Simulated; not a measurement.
AlGaAs₂. A set of calculations on one system.

Space group R3m; the calculation finds a residual pressure of about 2 GPa at this fixed cell. The cell comes from a database of computed structures, not from a measurement.

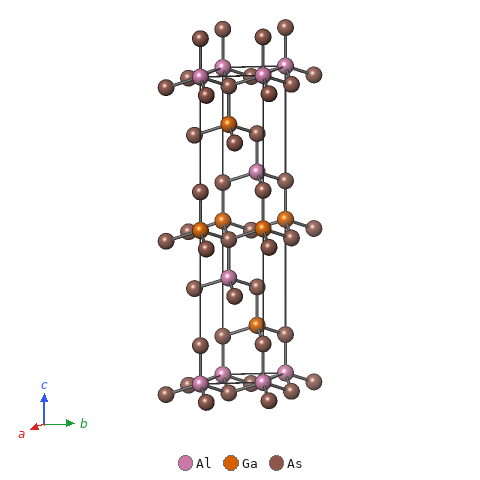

The conventional cell.

```yaml
crystal:
  lattice:
    - [4.01132, 0.00000, 0.00000]
    - [-2.00566, 3.47391, 0.00000]
    - [0.00000, 0.00000, 19.63763]
  atoms:
    - { symbol: Al, position: [0.00000, 0.00000, 0.99976] }
    - { symbol: Al, position: [0.66667, 0.33333, 0.33309] }
    - { symbol: Al, position: [0.33333, 0.66667, 0.66643] }
    - { symbol: Ga, position: [0.66667, 0.33333, 0.83346] }
    - { symbol: Ga, position: [0.00000, 0.00000, 0.50013] }
    - { symbol: Ga, position: [0.33333, 0.66667, 0.16680] }
    - { symbol: As, position: [0.66667, 0.33333, 0.45818] }
    - { symbol: As, position: [0.33333, 0.66667, 0.79151] }
    - { symbol: As, position: [0.00000, 0.00000, 0.12484] }
    - { symbol: As, position: [0.66667, 0.33333, 0.95860] }
    - { symbol: As, position: [0.00000, 0.00000, 0.62527] }
    - { symbol: As, position: [0.33333, 0.66667, 0.29194] }
```

Theory: DFT PBE, scalar-relativistic, plane waves, PAW.

Core electrons are frozen (PAW), so the maps are meaningful between the atoms, not at the nuclei.

## 1. Bonding charge

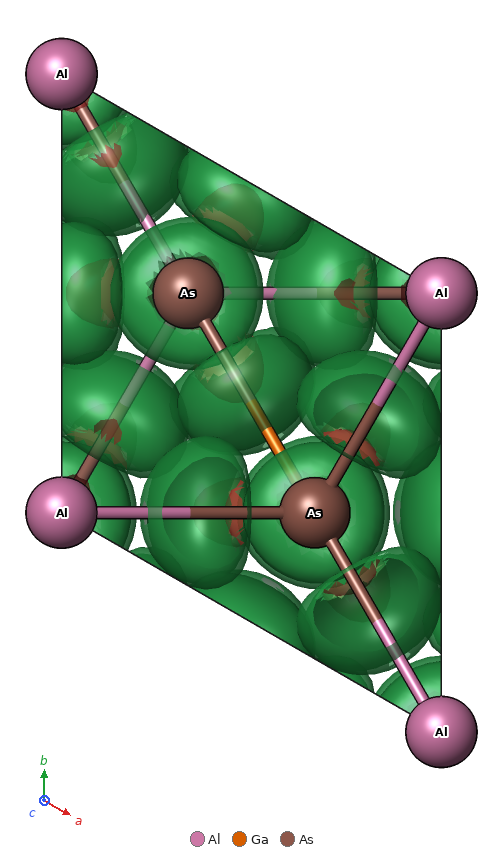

Bonding charge density, ρ(crystal) − Σ ρ(neutral atoms): green surfaces at +0.05 and red ones at −0.05 e/Å³, in the conventional cell seen along the c axis (the regions close to the nuclei are left out). Cores are masked to 0.8 Å (Al), 0.8 Å (Ga) and 0.8 Å (As).

Question: Read the map: where is density gained and where lost?

Answer: Al–As (2.45 Å): Δρ is +0.15 e/Å³ at the midpoint, with a peak of 0.15 e/Å³ 1.1 Å from As: bond charge of a polar bond.
As–Ga (2.46 Å): Δρ is +0.13 e/Å³ at the midpoint, with a peak of 0.14 e/Å³ 1.1 Å from As: bond charge of a polar bond.
Over the whole cell, outside the masked cores, the largest gain, 0.16 e/Å³, lies 1.1 Å from an arsenic nucleus and 1.4 Å from an aluminium one, and the largest loss lies at the edge of the masked core of Al.
In all about 0.26 e an atom is rearranged against the free atoms.
Bader charges: Al +1.98, Ga +0.69 and As −1.66 to −1.01 e.

## 2. States by energy

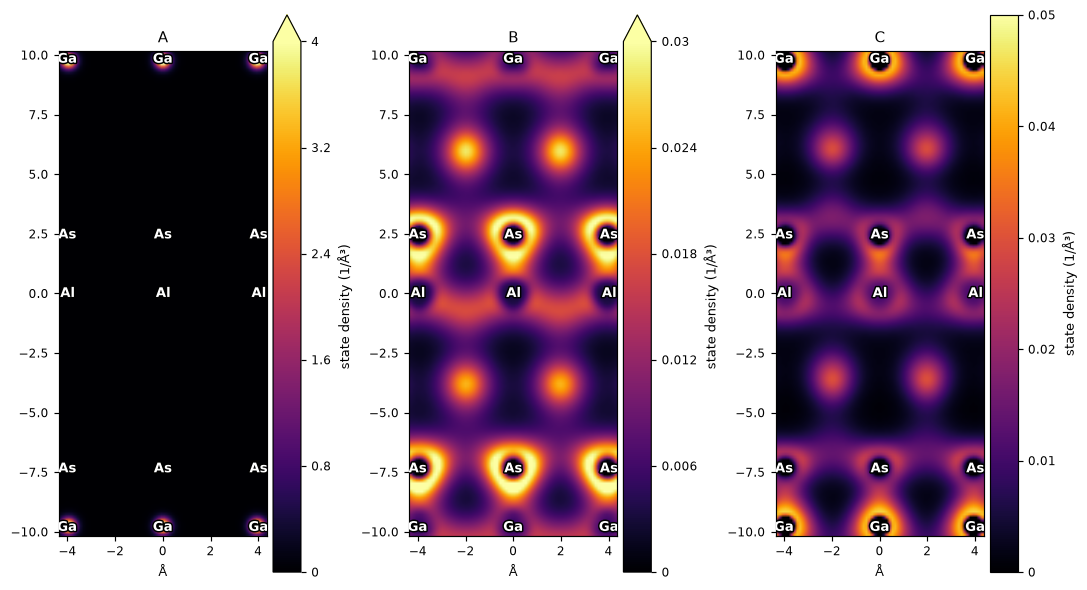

AlGaAs₂: densities of the states in three energy windows, on the (100) plane of the conventional cell.

Question: The windows, about the valence-band maximum, are −14.67 to −14.46 eV, −6.5 to −4.3 eV and −4.3 to −2.1 eV. Which panel shows which?

Answer: Panel A: −14.67 to −14.46 eV, a separate group of bands (semicore or deep states), mainly Ga 3d (over 95 %).
Panel B: −4.3 to −2.1 eV, the middle third of the upper valence band, mainly As 4p (60 %), Ga 4p (15 %) and Al 3p (15 %).
Panel C: −6.5 to −4.3 eV, the lower third of the upper valence band, mainly As 4p (50 %), Ga 4s (20 %) and Al 3s (15 %).
The characters are Löwdin shares on a minimal set of atomic orbitals.

## 3. Change of volume

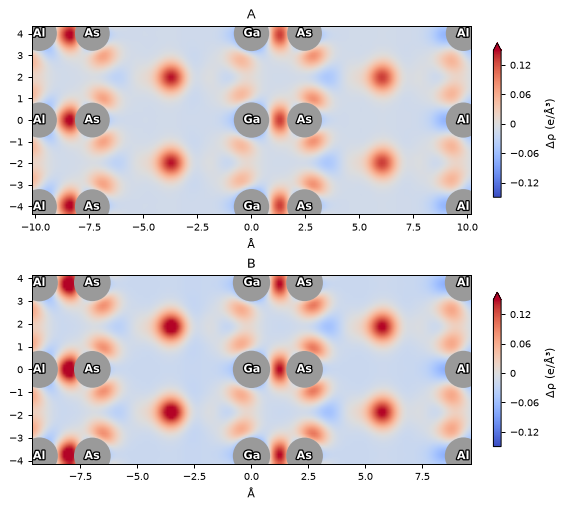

AlGaAs₂: deformation density on the (11̄0) plane of the conventional cell at two volumes, with the same fractional coordinates and one colour scale. Grey discs cover the cores.

Question: Which panel is the larger cell, by how much, and what changes?

Answer: A is the larger cell: B has 85 % of the volume of A. From A to B, Al–As goes from 2.45 to 2.32 Å, and Δρ at its midpoint from +0.15 to +0.17 e/Å³. From A to B, As–Ga goes from 2.46 to 2.33 Å, and Δρ at its midpoint from +0.13 to +0.15 e/Å³. The pressure is 2 GPa in A and 20 GPa in B. Bader charges in A: Al +1.98, Ga +0.69 and As −1.66 to −1.01 e; in B: Al +2.10, Ga +0.71 and As −1.75 to −1.05 e. The rearranged charge is 0.26 e an atom in A and 0.26 e in B.

## 4. Putting it together

Charge passes from Al (Pauling electronegativity 1.61, the largest loss an atom) to As (2.18, the largest gain), the direction that the scale predicts; the Bader charges fall short of whole formal charges, as they usually do. The two pressures give a mean stiffness −ΔP/Δln V of about 106 GPa over this range, with the atoms held at their fractional positions.

Run times: 2.7 min (base cell), 110 s (state densities) and 2.4 min (scaled cell), on 2 threads of Arm Neoverse N1 (shared host).
